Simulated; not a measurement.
A periodic structure is given below.

Space group R-3m:H (No. 166). a = 2.874 Å, b = 2.874 Å, c = 14.775 Å, α = 90.00°, β = 90.00°, γ = 120.00°
```tsv
atom	site	symmetry	x	y	z
Mo	6c	3m	0.0000	0.0000	0.2433
N	3a	-3m	0.0000	0.0000	0.0000
```

Question: Describe what this structure looks like.

Answer: The stoichiometry is Mo₂N. It belongs to space group R-3m (No. 166) and has a rhombohedral (trigonal R) lattice. Atoms per cell: 9 (6 Mo, 3 N). Numbers of contacts at bonding distance: Mo 12 and N 6. Some metal-metal contacts may not be counted.

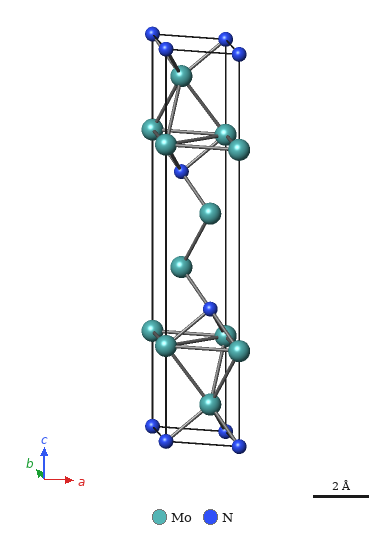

An orthographic ball-and-stick view of the structure, slightly off an axis. Atoms at the boundary of the conventional unit cell (the box) are drawn once for each face, edge or corner they touch.

Provenance: a structure listed in the Materials Project. The cell was then strained or its atoms displaced on purpose. The atoms were relaxed in a fixed cell with DFT PBEsol, scalar-relativistic, plane waves, PAW.

Cost: the PBEsol relaxation behind this (3 atoms in its input) took 6.5 min of wall time on one thread of Arm Neoverse V1, with a peak memory of 0.89 GiB. The host was shared, and the program was a development build.
